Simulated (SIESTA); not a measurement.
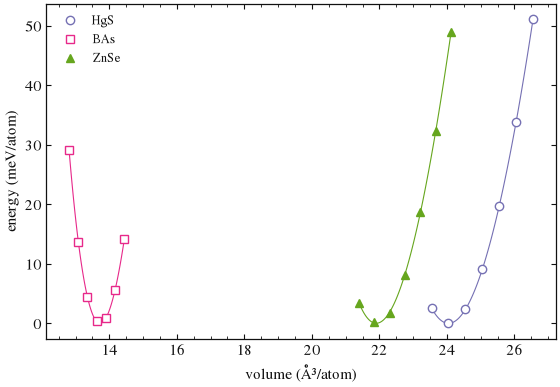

The figure shows the energy against volume, with one curve for each compound, for BAs, HgS and ZnSe (all in space group F-43m (No. 216)).

Calculation (SIESTA 5.4.2): DFT in numerical atomic orbitals with pseudopotentials, non-collinear spins; energies at scaled volumes of the given cell, shape and fractions fixed, counted from the fit's minimum, third-order Birch-Murnaghan fit. Level: LDA, spin-orbit coupling, noncollinear.

```tsv
setting	value
occupations	Fermi–Dirac
smearing width	0.05 eV
potentials	PseudoDojo 0.4 standard NC
```

Settings that differ: HgS: k mesh 6×6×6; BAs: k mesh 8×8×8; ZnSe: k mesh 6×6×6.

### Order the curves by fitted equilibrium volume, smallest first.

BAs 13.726, ZnSe 21.906, HgS 24.047 Å³/atom.

### Order the curves by fitted bulk modulus, smallest first.

HgS 75.3, ZnSe 87.3, BAs 132.9 GPa.

Limits of the calculation: potentials made for another functional; short basis over semicore shells (HgS, ZnSe); valence orbitals made in semicore potential (HgS, ZnSe).

Time and hardware: 3 timed runs behind this (LDA equation of state with spin-orbit coupling; inputs of 2 atoms) took 7.1 to 13 min of wall time each, on one thread of Arm Neoverse V1 or Intel Xeon at 2.5 GHz (Skylake/Cascade Lake). The hosts were shared, so the times are rough.
